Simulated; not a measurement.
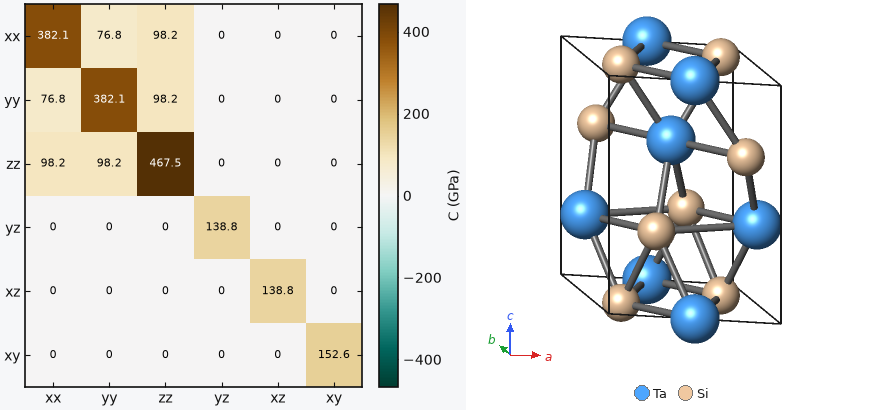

How it was computed, with an electronic-structure code: elastic stress-strain coefficients at zero temperature from small strains of the given cell, Voigt order xx yy zz yz xz xy, Cartesian axes of the cell vectors; plane waves with PAW datasets, Γ-centred k mesh. Level: PBEsol, no spin polarisation.

- wave cutoff: 420 eV
- k mesh: 12×12×6
- occupations: Fermi–Dirac
- smearing width: 0.15 eV
- ions: relaxed
- strain amplitude: 0.005

Starting cell:
```
CELL_PARAMETERS angstrom
4.75834 0.00000 0.00000
-2.37917 4.12084 0.00000
0.00000 0.00000 6.56513
ATOMIC_POSITIONS crystal
Ta 0.50000 0.00000 0.00000
Ta 0.50000 0.50000 0.66667
Ta 0.00000 0.50000 0.33333
Si 0.15973 0.31947 0.00000
Si 0.84027 0.15973 0.66667
Si 0.68053 0.84027 0.33333
Si 0.84027 0.68053 0.00000
Si 0.15973 0.84027 0.66667
Si 0.31947 0.15973 0.33333
```

**Figure.** Stiffness matrix in Voigt order for TaSi₂, space group P6_422 (No. 181). The cell is drawn beside the plot.

All six eigenvalues of the matrix are positive (the least is 139 GPa), so the crystal is mechanically stable. Over all directions E runs from 344 to 425 GPa, a ratio of 1.24. E is 353 GPa along x, 353 GPa along y and 425 GPa along z, and 345 GPa along the body diagonal x + y + z. The Hill averages are K = 196 GPa and G = 149 GPa, Poisson's ratio 0.20; K/G = 1.31, below Pugh's empirical 1.75, a sign of brittle behaviour.

Note: metal sensitive to the k mesh.

Timing: the PBEsol elastic-constant run behind this (9 atoms in its input) needed 11 min of wall time on 4 threads of Intel Xeon Platinum 8259CL (Skylake/Cascade Lake), with a peak memory of 1.4 GiB. Command: `dft run input.yaml --threads 4 --pin off --max-ram 12288MiB --backend cpu --events-out ev --progress --plain --runs-dir out`. The host was shared, so the time is rough. The program was a development build.
